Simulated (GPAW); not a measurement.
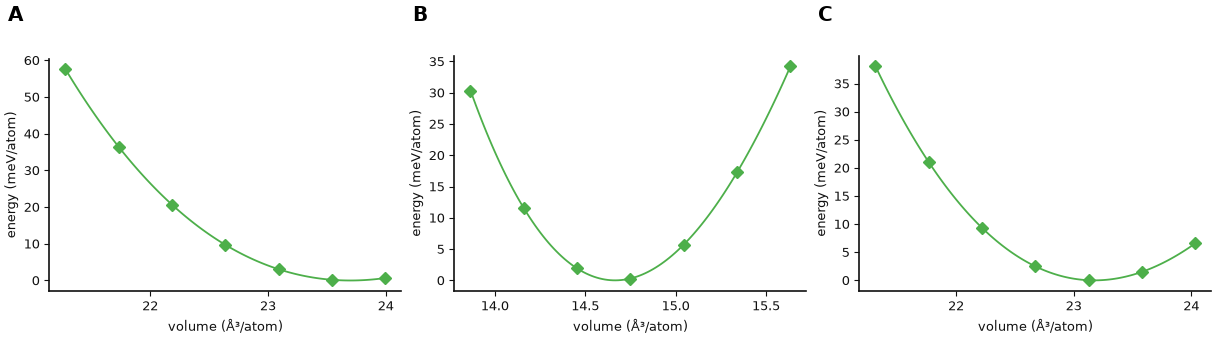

Each panel shows the energy against volume for one of these solids: AlAs, F-43m (No. 216); Ge, Fd-3m (No. 227); Pd, Fm-3m (No. 225).

Calculation (GPAW 26.7.0): PAW DFT in plane waves, on a grid or in atomic orbitals, no spin polarisation; energies at scaled volumes of the given cell, shape and fractions fixed, counted from the fit's minimum, third-order Birch-Murnaghan fit. Level: PBE with D3.

**Match the panels to the solids.**

A is Ge (energy from 0.16 meV/atom to 57.53 meV/atom, V0 23.7 Å³/atom, B0 59.6 GPa); B is Pd (energy from 0.29 meV/atom to 34.23 meV/atom, V0 14.66 Å³/atom, B0 197 GPa); C is AlAs (energy from 0.02 meV/atom to 38.06 meV/atom, V0 23.18 Å³/atom, B0 70.7 GPa).

Cost: 3 timed runs behind this (PBE+D3 equation of state) took 38 to 73 s of wall time each, on one thread of Arm Neoverse V1. The hosts were shared with other jobs, which can slow a run.
